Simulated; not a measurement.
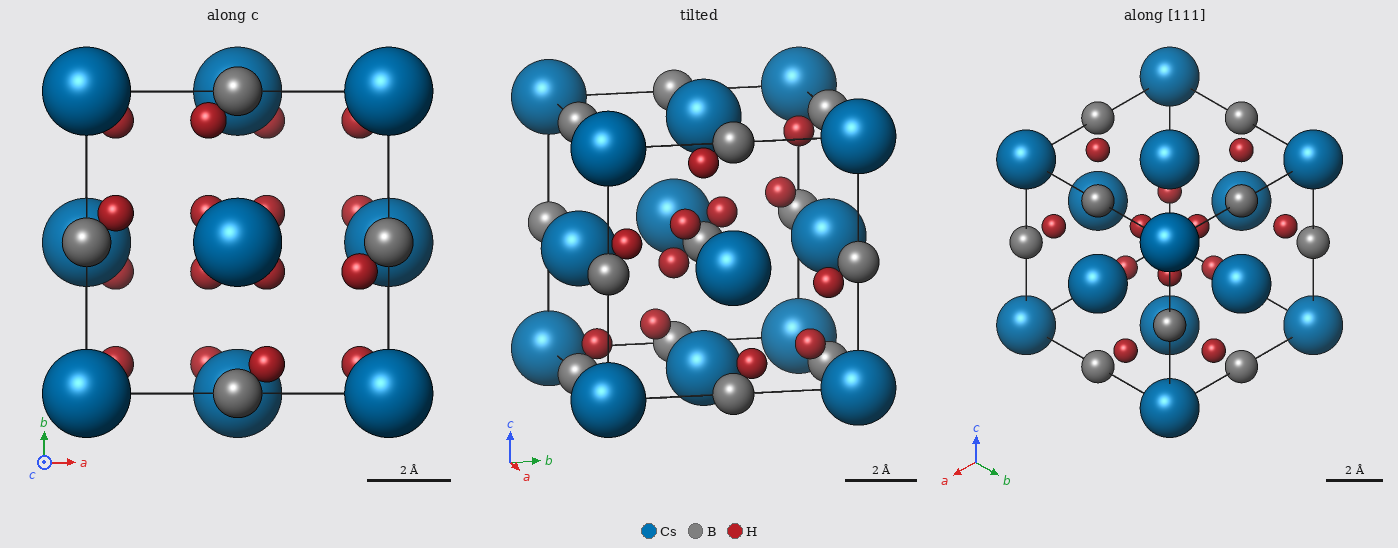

The figure gives a spheres-only picture of the atoms, viewed along the c axis, slightly off an axis and along [111]. Lines trace the edges of the conventional unit cell.

The lattice constants are a = 7.34 Å, b = 7.34 Å, c = 7.34 Å, α = 90.00°, β = 90.00°, γ = 90.00°.

### Count the atoms and give the formula.

CsBH₄. The cell holds 4 Cs, 4 B, 16 H, counting shared atoms by their share.

### To which lattice type does it belong?

Face-centred cubic.

Its origin is a structure listed in the Materials Project. Earlier steps of the study, as a rule a relaxation of our own, may have changed the cell and positions, so they can lie some per cent off the listed ones. It was the input of a calculation with the program.

Run time: the PBE single point behind this (6 atoms in its input) took 1.9 s of wall time on 4 threads of Arm Neoverse N1, with a peak memory of 0.37 GiB. The host was shared, so the time is rough. The program was a development build.
